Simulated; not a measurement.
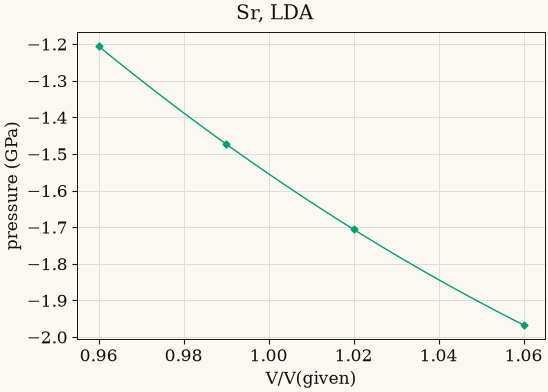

Plotted: pressure against V/V(given) for Sr, space group P6_3/mmc (No. 194).

Cell as given: a = 4.310 Å, b = 4.310 Å, c = 7.050 Å, α = 90.00°, β = 90.00°, γ = 120.00°; 2 atoms.

Computed with an electronic-structure code: periodic Kohn-Sham DFT of a crystal at fixed atoms, scaled to the stated factor times the given cell; pressure positive in compression. Level: LDA.

method frozen-core PAW; relativity scalar; k mesh 10×10×5; occupations Fermi–Dirac; smearing width 0.08 eV; wave cutoff 420 eV; PAW set soft_2.

V(given) is 56.71 Å³/atom.

The numbers behind the figure:

| V/V(given) | pressure (GPa) |
| --- | --- |
| 0.96 | −1.206 |
| 0.99 | −1.473 |
| 1.02 | −1.706 |
| 1.06 | −1.967 |

Note: PAW files made with PBE; no gap: field gradients move with the k mesh; the volumes run don't bracket the minimum of the energy, so any equilibrium value is extrapolated; the atomic fractions, and in a volume scan the shape, are frozen while scaling, which makes layered, chain and framework solids too stiff.

Timing: 4 timed runs behind this (inputs of 2 atoms) took 4.1 to 4.8 s of wall time each, on one thread of Arm Neoverse V2. Launch command: `dft run input.yaml --threads 1 --pin off --max-ram 3072MiB --backend cpu --events-out ev --progress --plain --runs-dir out`. The hosts were shared with other jobs. The program was a development build.
